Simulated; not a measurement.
## Geometry relaxation of SiO2

SiO2 (12 atoms in the cell), computed with DFT PBE, scalar-relativistic, plane waves, PAW, no spin polarisation.

The structure derives from an entry of the Crystallography Open Database. It belongs to a series of runs on one base structure; here: volume × 1.03, shape and atoms relaxed.

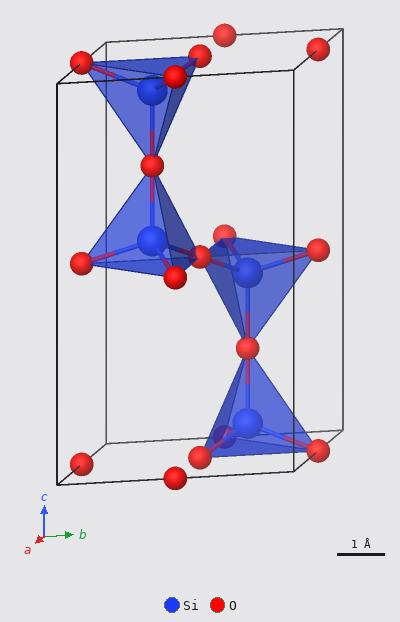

The structure as given in the input (polyhedral view of the cell of the calculation, seen slightly off an axis; polyhedra are completed across the faces of the cell).

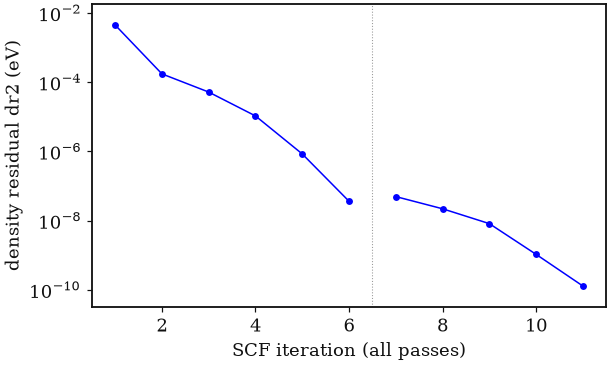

Convergence of the self-consistent field: density residual dr2 against the SCF iteration. The dotted lines part the SCF passes of the relaxation: geometry steps, rejected trials and re-solves on a re-selected basis. The passes take 6 and 5 iterations.

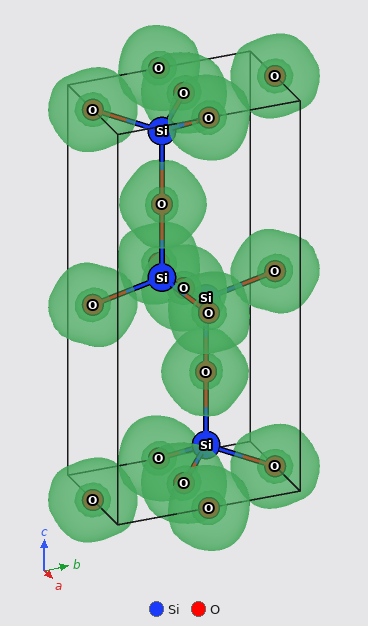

Isosurface of the electron localisation function at 0.7 (green), seen slightly off an axis. Only the valence region is drawn (cores and ρ < 0.01 e/Å³ removed). Sticks mark near contacts. The outline is the cell set on symmetry axes. In a PAW calculation such maps are meaningful between the atoms, not at the nuclei.

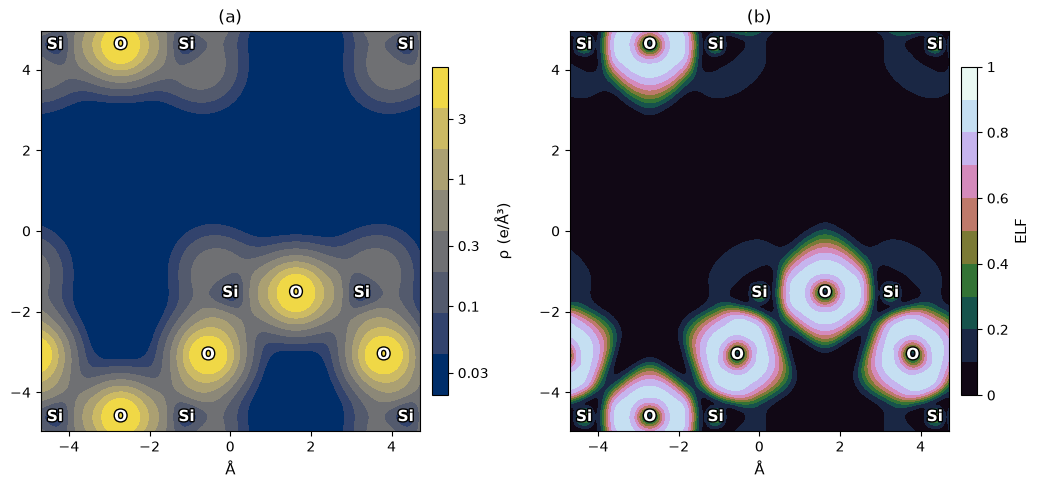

(a) valence pseudo-density; (b) ELF on the (110) plane of the conventional cell. Atoms in the plane: Si and O. Si–O (1.63 Å): the density is about 1.2 e/Å³ at the midpoint; the ELF peaks at about 0.85 between the atoms, which marks a polar covalent bond. The density dies away to nearly zero in the voids.

These pictures come from the run below.

### Input
```yaml
crystal:
  lattice:
    - [5.3282744504, 0.0, 0.0]
    - [-2.6641372252, 4.6144210324, 0.0]
    - [0.0, 0.0, 8.6969924026]
  atoms:
    - { symbol: Si, position: [0.3333333333, 0.6666666667, 0.0624424152] }
    - { symbol: Si, position: [0.6666666667, 0.3333333333, 0.5624424152] }
    - { symbol: Si, position: [0.3333333333, 0.6666666667, 0.4375575848] }
    - { symbol: Si, position: [0.6666666667, 0.3333333333, 0.9375575848] }
    - { symbol: O, position: [0.3333333333, 0.6666666667, 0.25] }
    - { symbol: O, position: [0.6666666667, 0.3333333333, 0.75] }
    - { symbol: O, position: [0.5, 0.0, 0.0] }
    - { symbol: O, position: [0.5, 0.5, 0.5] }
    - { symbol: O, position: [0.0, 0.5, 0.0] }
    - { symbol: O, position: [0.5, 0.0, 0.5] }
    - { symbol: O, position: [0.5, 0.5, 0.0] }
    - { symbol: O, position: [0.0, 0.5, 0.5] }
basis:
  ecutwfc: 420
kpoints:
  mp_grid: { grid: [6, 6, 4] }
hamiltonian:
  xc: pbe
scf:
  occupations: { method: gaussian, width: 0.02 }
output:
  forces: true
  stress: true
  eigenvalues: true
  write_density: true
  write_potential: true
  elf: true
  volumetric_format: npy
relax:
  adjacent_minimum: "off"
  f_tol: 0.01
  max_steps: 30
  cell: { stress_tol: 0.1, fix: [volume] }
```

Command:
```bash
dft run input.yaml --threads 2 --pin off --max-ram 5120MiB --backend cpu --events-out ev --progress --plain --runs-dir out
```

### The program's output
```
Engine: dft, aarch64-unknown-linux-gnu
Pseudopotentials: kind: paw
Pseudopotential: Si, paw, valence charge 4, recommended cutoff 420 eV (normal), Si.paw
Pseudopotential: O, paw, valence charge 6, recommended cutoff 420 eV (normal), O.paw
Functional definition: PBE
  parameter kappa = 0.804
  parameter beta = 0.06672455060314922
  exchange = pbe_x(kappa = kappa, mu = beta*pi^2/3)
  correlation = pbe_c(beta = beta)
Crystal: 12 atoms, lattice volume = 213.832 Å³
Basis set: ecut = 420 eV, 4163 PW (Γ), exchange–correlation on 72×72×120 points (8 copies of the dense FFT grid, shifted against one another)
Bands: 44, of which v1, the nominal top of the filled ones, is band 32 counted from 1 (31 counted from 0)
Symmetry: 24 space group operations
Space group: P63/mmc (ITA 194), of the structure as read, at distance tolerance 6.0e-5 Å
k-points: 21 of 144
Non-local potential: Si, projectors of the file, l = 0: 2, l = 1: 2, l = 2: 2
Non-local potential: O, projectors of the file, l = 0: 2, l = 1: 2, l = 2: 1
PAW form: soft (Blöchl's): semilocal exchange-correlation on the pseudo side does not see the compensation charge
PAW one-centre angular grid: Si, 110 points (default); XC on 64 Gauss nodes
PAW one-centre angular grid: O, 110 points (default); XC on 64 Gauss nodes
Initial density: superposition of atomic densities (neutral atoms: chi_scale 0, normalization atom), corrected by the library's trained network
Initial wavefunctions: pseudopotential atomic-orbital guess
Functional: x = pbe(κ = 0.804, μ = 0.2195149727645171), c = pbe(β = 0.06672455060314922)
SCF iter   1: F=—  HF=-7096.157201 eV  |F-HF|=—  |Δ(HF+E_count)|=         —  Δρ=1.67e-3  dr2=4.49e-3  ethr=1.77e-3  ⟨swp⟩=7.9  Hψ=4941  notcnv=0  defer=9
preconditioner: auto → Resta (q_TF=auto, 2.231 Å⁻¹)  ε∞=2.6  [insulator: Δε(μ)=5.178 eV  Ē_g=16.027 eV  σ=0.020 eV  W_gap=1.00  n_scr=36 (ndim 8)  ℏωp=20.3 eV  f_vac=0.331  D(μ)=0.00/eV (n_scr^D=0)  ε∞_Penn≈2.6]
SCF iter   2: F=—  HF=-7096.156482 eV  |F-HF|=—  |Δ(HF+E_count)|=   7.19e-4  Δρ=4.81e-4  dr2=1.74e-4  ethr=7.02e-6  ⟨swp⟩=2.7  Hψ=1772  notcnv=0  defer=126
SCF iter   3: F=—  HF=-7096.156626 eV  |F-HF|=—  |Δ(HF+E_count)|=   1.44e-4  Δρ=2.25e-4  dr2=5.19e-5  ethr=2.71e-7  ⟨swp⟩=2.0  Hψ=1425  notcnv=0  defer=126
SCF iter   4: F=—  HF=-7096.156063 eV  |F-HF|=—  |Δ(HF+E_count)|=   5.63e-4  Δρ=1.03e-4  dr2=1.06e-5  ethr=8.10e-8  ⟨swp⟩=2.0  Hψ=1394  notcnv=0  defer=126
SCF iter   5: F=—  HF=-7096.156096 eV  |F-HF|=—  |Δ(HF+E_count)|=   3.31e-5  Δρ=2.68e-5  dr2=8.46e-7  ethr=1.66e-8  ⟨swp⟩=2.0  Hψ=1283  notcnv=0  defer=126
SCF iter   6: F=-7096.156097 eV  HF=-7096.156097 eV  |F-HF|=9.93e-9  |Δ(HF+E_count)|=   1.31e-6  Δρ=5.02e-6  dr2=3.63e-8  ethr=1.56e-10  ⟨swp⟩=17.6  Hψ=7764  notcnv=0
SCF 1 converged in 6 iterations: F = -7096.156097 eV  dr2 = 3.63e-8
  greatest PAW one-centre occupation: 0.856 electrons in one spin orbital (limit 2), on the O atom at site 5 (counted from 0), in its partial waves of l = 0
relax step   1: F+E_penalty+E_count = -7096.15609741 eV  Δ(F+E_penalty+E_count) = +0.000e0 eV  max|allowed force component| = 1.024e-3 eV/Å  Δτ_max = 0.0000 Å  P = -4.031 GPa  Ω = 213.832 Å³  fix = [volume]  reactions: volume -4.031 GPa  (6 SCF iters, dr2 threshold 1.00e-7 eV, accepted)
Initial density: handed on by an earlier stage of this run
Initial wavefunctions: pseudopotential atomic-orbital guess (no wavefunctions were taken with the density)
iter 1 solved again at ethr=3.14e-7 eV; its pass at ethr=3.10e-3 eV (dr2=2.01e-4 eV) is discarded
SCF iter   1: F=—  HF=-7096.156774 eV  |F-HF|=—  |Δ(HF+E_count)|=         —  Δρ=7.54e-6  dr2=4.95e-8  ethr=3.14e-7  ⟨swp⟩=4.2  Hψ=7517  notcnv=0
eigensolver tolerance schedule: the retry pair's looser diagonalisation over-reported the residual by 4063.47 of it (diagonalisation noise at 0.70 of the residual, at the tolerance the schedule requests for it); recorded, not acted on — ethr = c·dr2/N_el stays at c = 1.0e-1
preconditioner: auto → Resta (q_TF=auto, 2.231 Å⁻¹)  ε∞=2.6  [insulator: Δε(μ)=5.221 eV  Ē_g=16.057 eV  σ=0.020 eV  W_gap=1.00  n_scr=36 (ndim 8)  ℏωp=20.3 eV  f_vac=0.330  D(μ)=0.00/eV (n_scr^D=0)  ε∞_Penn≈2.6]
SCF iter   2: F=—  HF=-7096.156097 eV  |F-HF|=—  |Δ(HF+E_count)|=   6.77e-4  Δρ=5.06e-6  dr2=2.20e-8  ethr=7.73e-11  ⟨swp⟩=3.5  Hψ=2259  notcnv=0
SCF iter   3: F=—  HF=-7096.156097 eV  |F-HF|=—  |Δ(HF+E_count)|=   4.06e-9  Δρ=2.88e-6  dr2=8.19e-9  ethr=3.43e-11  ⟨swp⟩=1.0  Hψ=924  notcnv=0
SCF iter   4: F=—  HF=-7096.156097 eV  |F-HF|=—  |Δ(HF+E_count)|=   3.02e-9  Δρ=9.55e-7  dr2=1.06e-9  ethr=1.28e-11  ⟨swp⟩=2.1  Hψ=1472  notcnv=0
SCF iter   5: F=-7096.156097 eV  HF=-7096.156097 eV  |F-HF|=8.64e-11  |Δ(HF+E_count)|=  2.69e-10  Δρ=3.87e-7  dr2=1.29e-10  ethr=1.00e-12  ⟨swp⟩=8.9  Hψ=5019  notcnv=0
SCF 2 converged in 5 iterations: F = -7096.156097 eV  dr2 = 1.29e-10
relax step   2: F+E_penalty+E_count = -7096.15609742 eV  Δ(F+E_penalty+E_count) = -6.268e-9 eV  max|allowed force component| = 1.012e-3 eV/Å  Δτ_max = 0.0000 Å  P = -4.032 GPa  Ω = 213.832 Å³  fix = [volume]  reactions: volume -4.032 GPa  stress off target by 1.90e-3 GPa on what of the cell is left free  SCF on the basis re-selected at this cell (its energy is not comparable with the rows above)  (5 SCF iters)
basis re-selected at this cell: Δ(F+E_penalty+E_count) = -6.268e-9 eV, ΔP = -0.000 GPa vs the last step (what re-selecting the basis moved, of the pressure what is left beyond the Pulay correction that the steps carried, after the strain that the cell walked since its last selection, with what the two solves' SCF thresholds leave and, on support functions, any second-order correction that the steps lacked; it is no measure of the basis error at this ecutwfc). This SCF's stress stands 1.90e-3 GPa from its target on what of the cell is left free (relax.cell.stress_tol is 1.00e-1 GPa) and its largest allowed force component is 1.01e-3 eV/Å (relax.f_tol is 1.00e-2 eV/Å): within both
WARN: The input density's exchange-correlation potential varies sharply where the density is thin. Do not read a vacuum level from v_tot or v_xc, or from such a field of the output density. On a cell that repeats whose density bears no net charge and no dipole along the vacuum's axis use v_es (v_loc + v_h of the components); under efield.dipole_correction with no amplitude use v_es + v_field, which holds any external_charges[].barrier, or the levels of the report's work_function block, which leave it out; under a non-zero efield.amplitude the vacuum is tilted and has no level; on a cell that repeats and bears such a dipole with no correction it is tilted too, and efield.dipole_correction with no amplitude gives each side of its ramp a level where efield: is served; in a cell that repeats whose density bears a net charge (total_charge, or a fill off its count) it is curved and has none; of a slab under crystal.periodic whose density bears no net charge use v_es, which has a level on each side, short of where the two are joined; of another it falls or rises all the way out and has none; of a slab beside external_charges read slab_vacuum_level instead, which it has where they leave it neutral. The grid or the basis barely resolves most such structure, and the values can differ between equally converged runs; as a rule a tighter scf.convergence.dr2_threshold does not remove it. Where the density itself ripples (under the LDA too) a higher basis.ecutwfc lessens it. The files hold the spikes' plane waves up to the density's cutoff. Files: v_tot and the like, and their columns of v_z.tsv (output.write_potential); v_xc and the like, and their columns of v_comp_z.tsv (output.write_potential_components); where files of the output density stand in their place, no point of their own thin density is over the threshold below, and this is of outcome.potential() and, of a run that writes arrays (npy), the arrays of these names. Measured: with its Gaussian average of σ = 0.25 Å subtracted twice, the exchange-correlation potential is over 0.1 eV at 620 of the grid points where the equally averaged density (valence and model cores) is under 1e-3 e/Å³, and 2.13 eV at the most among them, at an averaged density of 6.4e-4 e/Å³. See output.write_potential in the manual, Limitations
SCF converged after 5 iterations
Free energy (F): -7096.156097 eV
Harris-Foulkes:  -7096.156097 eV  (|F-HF|=8.64e-11)
Internal energy: -7096.156097 eV  (E = F + TS)
E sigma→0 (E₀):  -7096.156097 eV
Fermi energy:    2.463855 eV
--- Per-component energies (eV) ---
  E_band       = -452.340388
  E_kinetic    = 1599.882004
  E_local      = -5299.922326  (includes V_loc(G=0)·N_el)
  E_nonlocal   = 476.896335
  E_hartree    = 2009.646513
  E_xc         = -812.507388
  E_vxc        = -942.554051  (∫ρ·V_xc dr)
  E_paw        = -3324.549825  (= ΣΔE_a)
  E_vpaw       = -305.956156  (= ΣTr[D̂ρ^β])
  E_aug_tail   = 0.020769  (compensation charges beyond the density's cutoff)
  E_ewald      = -1745.622180
  E_smearing   = -0.000000  (= −TS)
  E_closure    = -0.000000  (closes the sum)
  Σ components = -7096.156097   (vs F -7096.156097, Δ=0.00e0)
--- Forces (eV/Å), atoms counted from 1 ---
  atom   1  Si    -0.00000000     0.00000000     0.00101204
  atom   2  Si    -0.00000000     0.00000000     0.00101204
  atom   3  Si     0.00000000     0.00000000    -0.00101204
  atom   4  Si     0.00000000    -0.00000000    -0.00101204
  atom   5  O      0.00000000    -0.00000000    -0.00000000
  atom   6  O     -0.00000000     0.00000000     0.00000000
  atom   7  O     -0.00000000     0.00000000     0.00000000
  atom   8  O      0.00000000     0.00000000     0.00000000
  atom   9  O      0.00000000     0.00000000     0.00000000
  atom  10  O      0.00000000     0.00000000     0.00000000
  atom  11  O     -0.00000000     0.00000000     0.00000000
  atom  12  O      0.00000000    -0.00000000     0.00000000
  max |Σ_I F_I| component: 1.85e-17 eV/Å
--- Stress (GPa, compression-positive) ---
       -4.032787       0.000000      -0.000000
        0.000000      -4.032787      -0.000000
       -0.000000      -0.000000      -4.029944
  P = ⅓ Tr σ = -4.0318 GPa (-40.318 kbar)
--- Band table (eV; the first three rows and the last of 21) ---
  k-point 0: bands = ["-19.3220", "-18.9362", "-18.0327", "-17.4281", "-17.4281", "-17.4185", "-17.4161", "-17.4161", "-10.0757", "-8.9765", "-6.6371", "-5.9520", "-5.9520", "-5.9451", "-5.7216", "-5.7216", "-3.0660", "-2.5769", "-2.5769", "-2.3477", "-2.3477", "-2.1017", "-2.1017", "-2.0696", "-2.0158", "-2.0158", "-1.0632", "-1.0632", "-0.1671", "-0.1671", "-0.1524", "-0.1466", "5.0743", "7.0076", "7.8736", "7.9197", "8.0447", "8.4390", "8.4390", "8.8335", "9.5902", "9.5902", "11.1533", "11.1726"]
  k-point 1: bands = ["-19.2807", "-19.0175", "-17.9199", "-17.4953", "-17.4263", "-17.4263", "-17.4179", "-17.4179", "-9.9414", "-9.1786", "-6.4904", "-6.0163", "-5.9198", "-5.9198", "-5.7572", "-5.7572", "-2.9348", "-2.5504", "-2.5504", "-2.3892", "-2.3892", "-2.2316", "-2.0959", "-2.0959", "-2.0428", "-2.0428", "-0.9125", "-0.9125", "-0.2886", "-0.2886", "-0.1512", "-0.1478", "5.2853", "6.5334", "7.9588", "8.0464", "8.2762", "8.6064", "8.6064", "9.0426", "9.4255", "9.4255", "10.3368", "10.8592"]
  k-point 2: bands = ["-19.1663", "-19.1663", "-17.6923", "-17.6923", "-17.4221", "-17.4221", "-17.4221", "-17.4221", "-9.5905", "-9.5905", "-6.2192", "-6.2192", "-5.8403", "-5.8403", "-5.8403", "-5.8403", "-2.5985", "-2.5985", "-2.4777", "-2.4777", "-2.4777", "-2.4777", "-2.0774", "-2.0774", "-2.0774", "-2.0774", "-0.5884", "-0.5884", "-0.5884", "-0.5884", "-0.1497", "-0.1497", "5.8311", "5.8311", "8.0433", "8.0433", "8.8696", "8.8696", "9.0149", "9.0149", "9.0149", "9.0149", "10.2373", "10.2373"]
  k-point 20: bands = ["-18.7318", "-18.7318", "-18.2811", "-18.2811", "-17.4365", "-17.4365", "-17.4310", "-17.4310", "-8.4261", "-8.4261", "-7.2684", "-7.2684", "-5.5955", "-5.5955", "-5.5256", "-5.5256", "-2.9819", "-2.9819", "-2.8116", "-2.8116", "-2.2901", "-2.2901", "-2.1213", "-2.1213", "-1.6067", "-1.6067", "-1.4877", "-1.4877", "-0.8125", "-0.8125", "-0.6986", "-0.6986", "7.8684", "7.8684", "8.1831", "8.1831", "8.6250", "8.6250", "9.5640", "9.5640", "10.7218", "10.7218", "10.7568", "10.7568"]
--- Relaxed structure (1 steps of the walk, 1 accepted, 1 SCFs on fresh bases) ---
  F+E_penalty+E_count = -7096.15609742 eV   max|allowed force component| = 1.012e-3 eV/Å   (the final SCF, on the basis selected at the relaxed cell)
  cell:  # Å, volume = 213.8321 Å³
    - [5.328274450410412, 0.0, 0.0]
    - [-2.664137225205206, 4.614421032390984, 0.0]
    - [0.0, 0.0, 8.6969924026]
  atoms:
    - { symbol: Si, position: [0.33333333333333326, 0.6666666666666665, 0.06244241519999999] }
    - { symbol: Si, position: [0.6666666666666665, 0.33333333333333326, 0.5624424151999999] }
    - { symbol: Si, position: [0.33333333333333326, 0.6666666666666665, 0.43755758479999995] }
    - { symbol: Si, position: [0.6666666666666665, 0.33333333333333326, 0.9375575847999998] }
    - { symbol: O, position: [0.33333333333333326, 0.6666666666666665, 0.24999999999999997] }
    - { symbol: O, position: [0.6666666666666665, 0.33333333333333326, 0.7499999999999999] }
    - { symbol: O, position: [0.49999999999999994, 0.0, 0.0] }
    - { symbol: O, position: [0.4999999999999999, 0.4999999999999999, 0.49999999999999994] }
    - { symbol: O, position: [-2.7755575615628914e-17, 0.4999999999999999, 0.0] }
    - { symbol: O, position: [0.49999999999999994, 0.0, 0.49999999999999994] }
    - { symbol: O, position: [0.4999999999999999, 0.4999999999999999, 0.0] }
    - { symbol: O, position: [-2.7755575615628914e-17, 0.4999999999999999, 0.49999999999999994] }
```

### Trajectory as extended XYZ (Å, eV, eV/Å), 2 frames, from step=1 to step=2
```
12
Lattice="5.3283 0.0000 0.0000 -2.6641 4.6144 0.0000 0.0000 0.0000 8.6970" Properties=species:S:1:pos:R:3:forces:R:3 step=1 energy=-7096.15610 pressure_GPa=-4.03
Si    0.0000    3.0763    0.5431    0.0000   0.0000   0.0010
Si    2.6641    1.5381    4.8916    0.0000   0.0000   0.0010
Si    0.0000    3.0763    3.8054    0.0000   0.0000  -0.0010
Si    2.6641    1.5381    8.1539    0.0000   0.0000  -0.0010
O     0.0000    3.0763    2.1742    0.0000   0.0000   0.0000
O     2.6641    1.5381    6.5227    0.0000   0.0000   0.0000
O     2.6641    0.0000    0.0000    0.0000   0.0000   0.0000
O     1.3321    2.3072    4.3485    0.0000   0.0000   0.0000
O    -1.3321    2.3072    0.0000    0.0000   0.0000   0.0000
O     2.6641    0.0000    4.3485    0.0000   0.0000   0.0000
O     1.3321    2.3072    0.0000    0.0000   0.0000   0.0000
O    -1.3321    2.3072    4.3485    0.0000   0.0000   0.0000
12
Lattice="5.3283 0.0000 0.0000 -2.6641 4.6144 0.0000 0.0000 0.0000 8.6970" Properties=species:S:1:pos:R:3:forces:R:3 step=2 energy=-7096.15610 pressure_GPa=-4.03
Si    0.0000    3.0763    0.5431    0.0000   0.0000   0.0010
Si    2.6641    1.5381    4.8916    0.0000   0.0000   0.0010
Si    0.0000    3.0763    3.8054    0.0000   0.0000  -0.0010
Si    2.6641    1.5381    8.1539    0.0000   0.0000  -0.0010
O     0.0000    3.0763    2.1742    0.0000   0.0000   0.0000
O     2.6641    1.5381    6.5227    0.0000   0.0000   0.0000
O     2.6641    0.0000    0.0000    0.0000   0.0000   0.0000
O     1.3321    2.3072    4.3485    0.0000   0.0000   0.0000
O    -1.3321    2.3072    0.0000    0.0000   0.0000   0.0000
O     2.6641    0.0000    4.3485    0.0000   0.0000   0.0000
O     1.3321    2.3072    0.0000    0.0000   0.0000   0.0000
O    -1.3321    2.3072    4.3485    0.0000   0.0000   0.0000
```

### Summary

| quantity | value |
| --- | --- |
| outcome | converged |
| space group (tolerance 0.01 Å) | P6₃/mmc (194) |
| electrons treated | 64 |
| free energy | −7096.1561 eV |
| Fermi energy | 2.464 eV |
| gap on the k-point mesh | 5.22 eV |
| pressure | −4.03 GPa |
| final volume | 213.83 Å³ |
| largest force (length of the vector) at the end | 0.001 eV/Å |
| final cell | a = 5.328 Å, b = 5.328 Å, c = 8.697 Å, α = 90.00°, β = 90.00°, γ = 120.00° |
| hardware | 2 threads of Arm Neoverse V1, 24 GiB of memory available, shared host |
| wall time | 16 s (CPU time 31 s) |
| peak memory | 0.54 GiB |

### Notes

The program warns: the exchange-correlation potential is rough where the density is thin.
